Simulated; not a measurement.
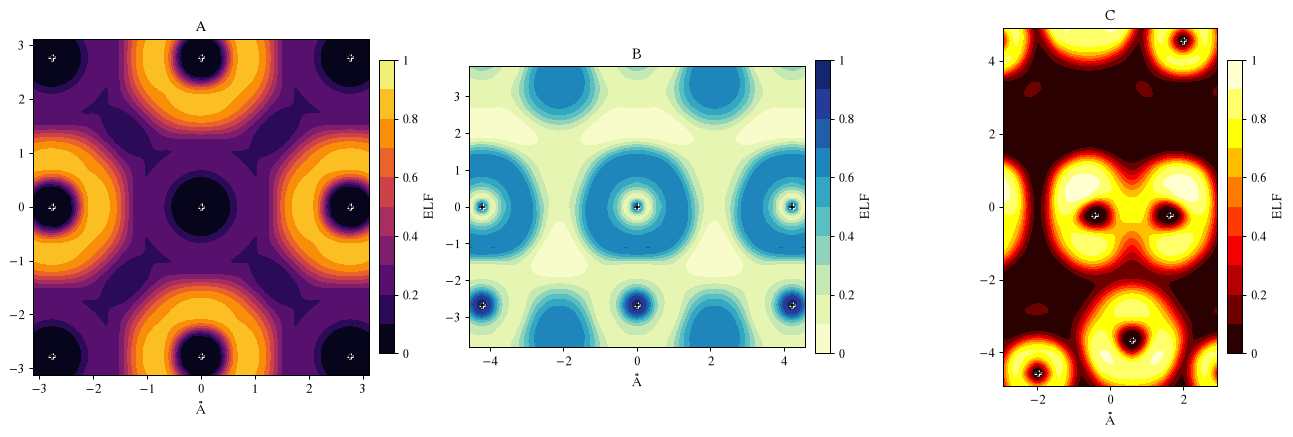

The ELF of 3 systems, each on a plane through atoms (crosses mark nuclei in the plane).

The calculation used an electronic-structure code, Kohn-Sham DFT of a periodic cell, PBEsol, built-in PAW.

System 1: CuI, the (100) plane of the conventional cell. Space group P6₃mc.

System 2: ZrS3, the (010) plane of the conventional cell. Space group P2₁/m; a structure from a database of computed crystals, not necessarily the ambient phase; not relaxed (largest force 0.3 eV/Å); computed pressure about −2 GPa in this cell.

System 3: InP, the (001) plane of the conventional cell. Space group Fm-3m; a structure from a database of computed crystals, not necessarily the ambient phase; computed pressure about −3 GPa in this cell.

Question: Match each panel to its system.

Answer: Panel A is system 3, InP: the plane holds In and P. In–P (2.77 Å): the ELF peaks at about 0.85 in the valence shell of P, 0.9 Å from its nucleus, and drops to about 0.20 between the two atoms. Panel B is system 1, CuI: the plane holds I and Cu. Cu–I (2.67 Å): the ELF is about 0.55 at the midpoint. Panel C is system 2, ZrS3: the plane holds Zr and S. S–S (2.06 Å): the ELF peaks at about 0.75 between the atoms: localised, covalent bonding.

Wall time of the runs: PBEsol single point (4 atoms), 11 s on one thread of Intel Xeon at 2.3 GHz; PBEsol band structure (2 runs, 2 to 8 atoms), 2.4 to 22 s each on 2 to 4 threads of Arm Neoverse V1. Each time covers all that its run computed. The hosts were shared with other jobs. The program was a development build.
